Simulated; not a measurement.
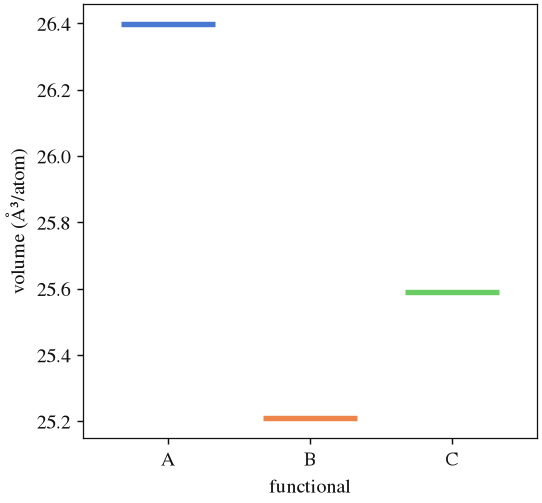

Plotted: volume by functional for Mg₂Sn, space group Fm-3m (No. 225). The labels are replaced by letters. In alphabetical order the cases are: PBE; PBE+D3(BJ); PBEsol.

The cell holds 3 atoms.

Computed with an electronic-structure code: volume and cell lengths of one structure relaxed by several density functionals; plane waves with PAW datasets, Γ-centred k mesh. All runs: no spin polarisation.

occupations Gaussian; smearing width 0.1 eV.

The space group named is that of the starting cell.

Which letter stands for which functional?

Answer. A: PBE (26.4 Å³/atom); B: PBE+D3(BJ) (25.2 Å³/atom); C: PBEsol (25.6 Å³/atom).

Run times: 3 of the runs behind this (inputs of 3 atoms) took 16 to 18 s of wall time each, on one thread of Intel Xeon Platinum 8488C (Sapphire Rapids). The hosts were shared, so the times are rough. The program was a development build.
